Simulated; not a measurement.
## Electronic structure of BaSi in real space

The calculation's input:

```
crystal:
  lattice:
    - [2.42940798, -5.8385592519, 0.0]
    - [2.42940798, 5.8385592519, 0.0]
    - [0.0, 0.0, 4.4264429746]
  atoms:
    - { symbol: Ba, position: [0.8944196472, 0.1055803528, 0.75] }
    - { symbol: Ba, position: [0.1055803528, 0.8944196472, 0.25] }
    - { symbol: Si, position: [0.5851943956, 0.4148056044, 0.75] }
    - { symbol: Si, position: [0.4148056044, 0.5851943956, 0.25] }
basis:
  ecutwfc: 420
kpoints:
  mp_grid: { grid: [8, 8, 8] }
hamiltonian:
  xc: pbesol
scf:
  occupations: { method: gaussian, width: 0.02 }
output:
  forces: true
  stress: true
  eigenvalues: true
  populations: true
  write_density: true
  write_potential: true
  elf: true
  volumetric_format: npy
```

Command:

```sh
dft run input.yaml --threads 1 --pin off --max-ram 1331MiB --backend cpu --events-out ev --progress --plain --runs-dir out
```

Below, planes, directions and counts refer to the conventional cell (a = 4.86 Å, b = 11.68 Å, c = 4.43 Å, α = 90.00°, β = 90.00°, γ = 90.00°).

Space group Cmcm; changed on purpose from its base cell (Sn replaced by Si, lengths x 0.953, strained and moved within the space group); not relaxed (largest force 1.3 eV/Å).

Theory: DFT PBEsol, scalar-relativistic, plane waves, PAW.

In a PAW calculation such maps are meaningful between the atoms, not at the nuclei.

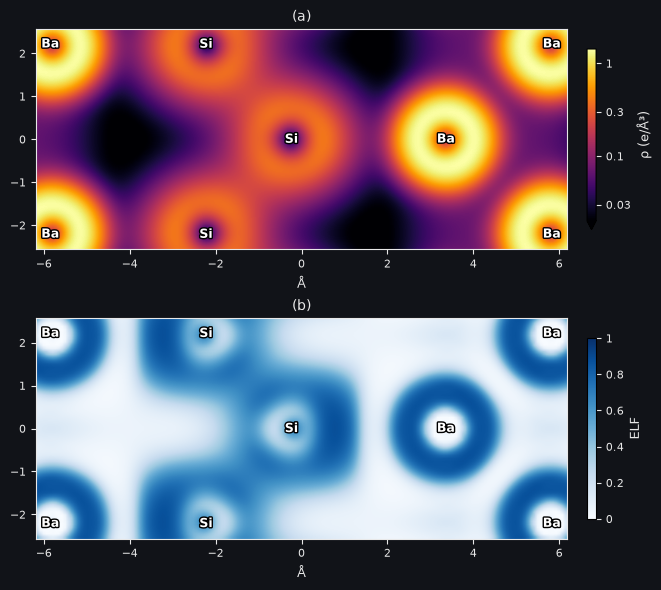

Figure 1. (a) valence charge density (pseudo); (b) ELF on the (100) plane of the conventional cell.

Question: Interpret the plot.

Answer: The plane passes through Ba and Si nuclei.
Ba–Si (3.61 Å): ρ is about 0.09 e/Å³ halfway; the ELF peaks at about 0.90 in the valence shell of Si, 1.0 Å from its nucleus, and drops to about 0.10 between the two atoms.
Between the atoms the lowest density in this plane is 0.02 e/Å³.
The features right at Ba lie inside the PAW spheres, where the map follows smoothed inner orbitals and isn't to be read closely.

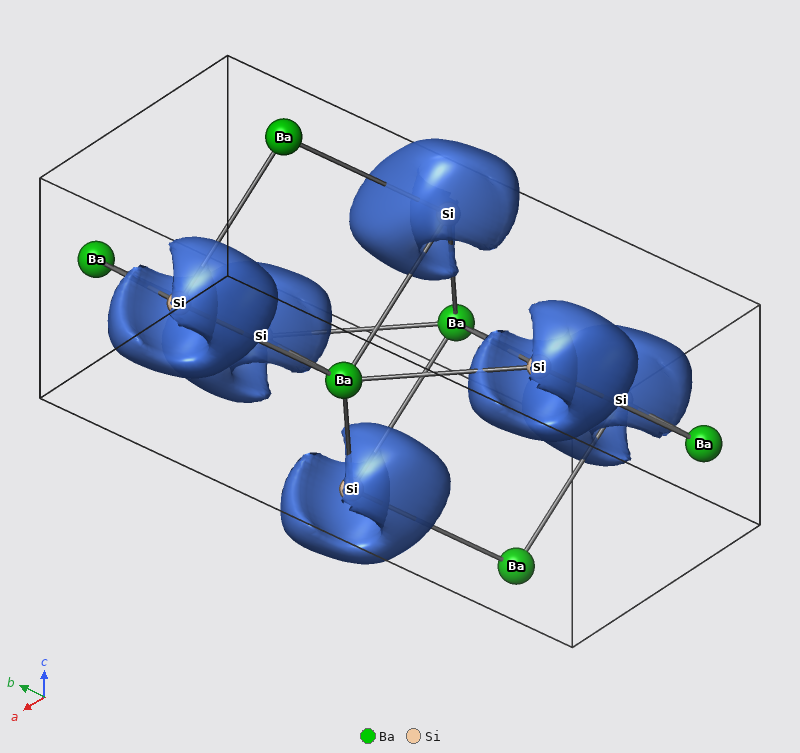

Figure 2. Isosurface of the electron localisation function at 0.75 (blue), seen at an oblique angle. Core shells and regions of very low density are left out. Sticks mark near contacts.

Question: Describe the localisation domains.

Answer: The surface consists of four regions wrapped around Si (the valence shell of each), counted in one cell of 8 atoms. Regions shared between cells count once. Profiles from the grid: Ba–Si (3.30 Å): the ELF peaks at about 0.85 in the valence shell of Si, 1.0 Å from its nucleus, and drops to about 0.15 between the two atoms.

Question: Does the calculation make it a metal, or give it a gap?

Answer: It has no gap at the Fermi level at this level of theory.

The PBEsol single point behind this (4 atoms in its input) took 42 s on one thread (processor not recorded). The program was a development build.
